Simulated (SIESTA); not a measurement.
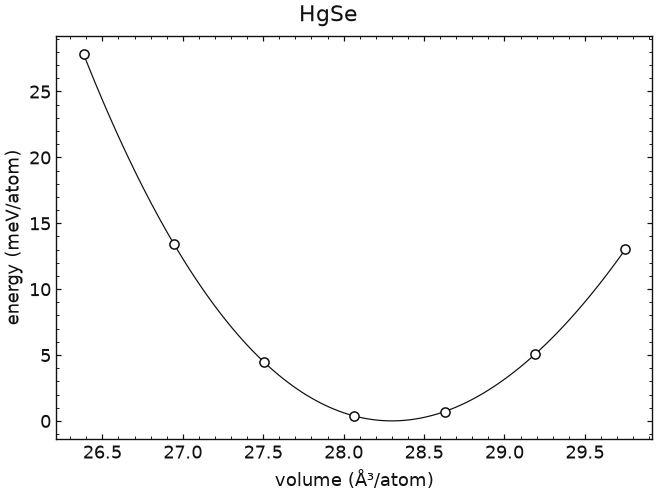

Plotted: energy against volume for HgSe, space group F-43m (No. 216).

Starting cell:
```
Hg Se
1.0
     0.00000    3.03900    3.03900
     3.03900    0.00000    3.03900
     3.03900    3.03900    0.00000
Hg Se
1 1
Cartesian
  0.0000 0.0000 0.0000
  4.5585 4.5585 4.5585
```

Computed with SIESTA 5.4.2: DFT in numerical atomic orbitals with pseudopotentials, no spin polarisation; energies at scaled volumes of the given cell, shape and fractions fixed, counted from the fit's minimum, third-order Birch-Murnaghan fit. Level: LDA.

| setting | value |
| --- | --- |
| k mesh | 8×8×8 |
| occupations | Fermi–Dirac |
| smearing width | 0.05 eV |
| potentials | PseudoDojo 0.4 standard, converted to PSML, two zetas on semicore shells |
| program settings | basis DZP, mesh cutoff 800 Ry |

This calculation gives: equilibrium volume 28.30 Å³/atom and bulk modulus 61.0 GPa.

Now Se is replaced by Te on all its sites, which gives HgTe in the same structure. The second calculation uses k mesh 7×7×7. What happens?

The equilibrium volume rises from 28.30 to 33.71 Å³/atom (+19 %) and the bulk modulus falls from 61.0 to 50.7 GPa (−17 %).

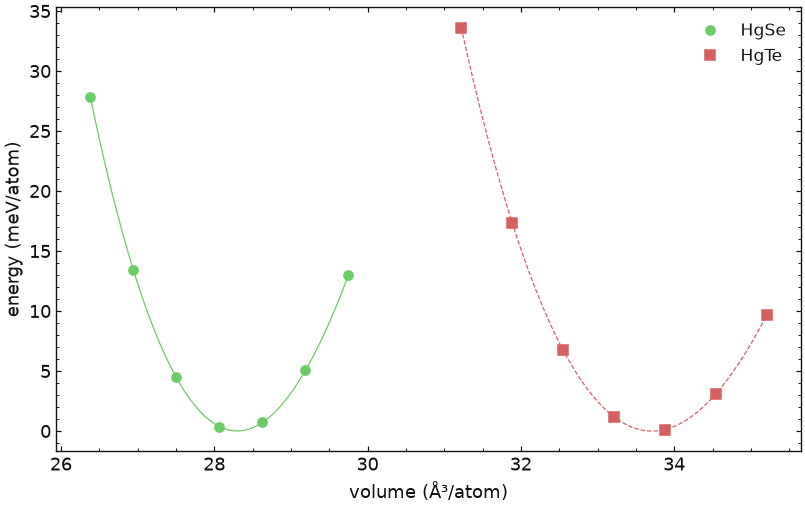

The two results together.

For both, limits of the calculation: mulliken charges mean little with such far-reaching orbitals; short basis over semicore shells; spin-orbit coupling left out, heavy elements; valence orbitals made in semicore potential.

V0 and the bulk modulus come from third-order Birch–Murnaghan fits.

Cost: of two timed runs behind this (LDA equation of state; inputs of 2 atoms), the shorter took 2.2 min of wall time and the longer 2.4 min, on one thread of Intel Xeon 6975P-C (Granite Rapids). The hosts were shared, so the times are rough.
